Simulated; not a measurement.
```xyz
12
Lattice="4.7892 0.0000 0.0000 0.0000 5.8242 0.0000 0.0000 0.0000 5.3056" Properties=species:S:1:pos:R:3 pbc="T T T"
Sn    2.3946    3.8741    3.9792
Sn    0.0000    4.8622    1.3264
Sn    2.3946    1.9501    1.3264
Sn    0.0000    0.9620    3.9792
O     3.4968    3.5357    0.4147
O     1.1022    5.2006    4.8908
O     3.6870    5.2006    3.0675
O     1.2924    3.5357    2.2381
O     3.4968    2.2885    3.0675
O     1.1022    0.6236    2.2381
O     3.6870    0.6236    0.4147
O     1.2924    2.2885    4.8908
```

Space group Pbcn; a cell that goes back to a database of computed crystals (as listed there, or changed since), not necessarily the ambient phase.

All numbers below come from DFT PBE, scalar-relativistic, plane waves, PAW.

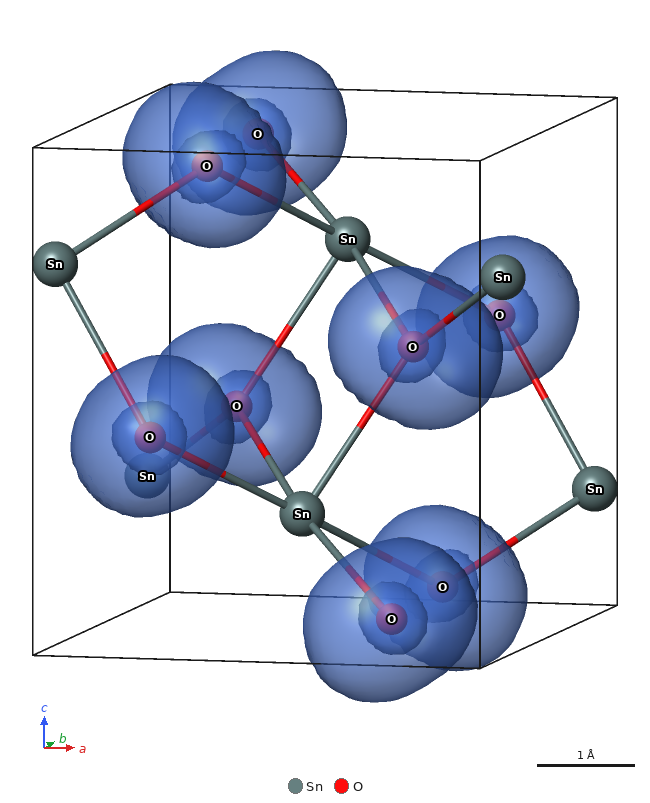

SnO₂. Isosurface of the ELF at 0.7 (blue), seen slightly off an axis. Only the valence region is drawn (cores and ρ < 0.01 e/Å³ removed). Sticks mark near contacts.

In a PAW calculation such maps are meaningful between the atoms, not at the nuclei.

**Identify the bonds, lone pairs and shells in this picture.**

At this value the surface marks out eight regions wrapped around O (the valence shell of each), counted in one cell of 12 atoms. Regions shared between cells count once.

Values along some short contacts:
Sn–O (2.06 Å): the ELF peaks at about 0.80 in the valence shell of O, 0.6 Å from its nucleus, and is about 0.25 at the midpoint; no shared electron pair shows on this line. Sn–O (2.14 Å): the ELF peaks at about 0.85 in the valence shell of O, 0.6 Å from its nucleus, and is about 0.25 at the midpoint: no localised pair shows between them.

**Does the calculation make it a metal, or give it a gap?**

It is gapped, with a Kohn–Sham gap of 1.00 eV on the k-point mesh, an upper bound to the gap of this method.

Time and hardware: a run of the PBE cell relaxation behind this (12 atoms in its input) needed 2.9 min of wall time on 2 threads of Intel Xeon at 2.7 GHz, with a peak memory of 0.77 GiB. The command was `dft run input.yaml --threads 2 --pin off --max-ram 5120MiB --backend cpu --events-out ev --progress --plain --runs-dir out`. The host was shared, so the time is rough. The program was a development build.
